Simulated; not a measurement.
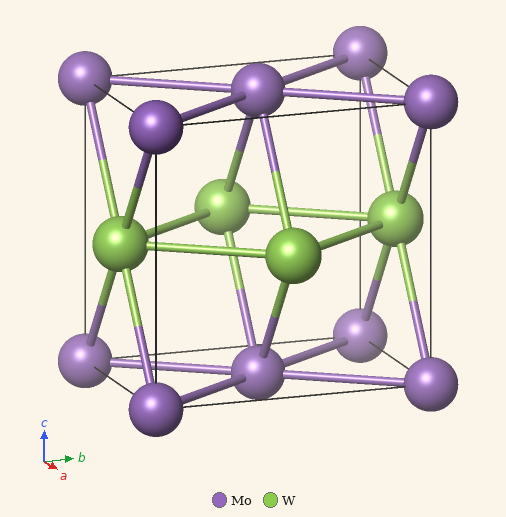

The figure gives a ball-and-stick picture of the atoms, viewed slightly off an axis. Thin lines show the conventional unit cell, with boundary atoms drawn in all their periodic places.

Cell dimensions are a = 3.07 Å, b = 4.36 Å, c = 4.34 Å, α = 90.00°, β = 90.00°, γ = 90.00°.

Contacts drawn as bonds: Mo–Mo up to 2.99 Å, Mo–W up to 2.98 Å, W–W up to 2.99 Å (cut-off distances).

Determine the stoichiometry.

MoW. The cell holds 2 Mo, 2 W, counting shared atoms by their share.

Which of the Bravais lattices applies?

Base-centred orthorhombic.

Identify the space group.

Cmmm (No. 65), with Mo on 2a and W on 2c.

In how many dimensions do the bonds extend?

The bonds build a three-dimensional framework.

The structure comes from a structure listed in the Materials Project. The cell was then strained or its atoms displaced on purpose. It was relaxed at fixed volume with DFT PBE, scalar-relativistic, plane waves, PAW.

At this level of theory the run's own cell isn't at rest (compressed, at 32 GPa), so its distances can differ from those at equilibrium, the more so the softer the solid.

Time and hardware: a run of the PBE fixed-volume relaxation behind this (2 atoms in its input) took 53 s (wall time) on one thread of Arm Neoverse V2, with a peak memory of 0.7 GiB. Command: `dft run input.yaml --threads 1 --pin off --max-ram 2560MiB --backend cpu --events-out ev --progress --plain --runs-dir out`. The host was shared with other jobs. The program was a development build.
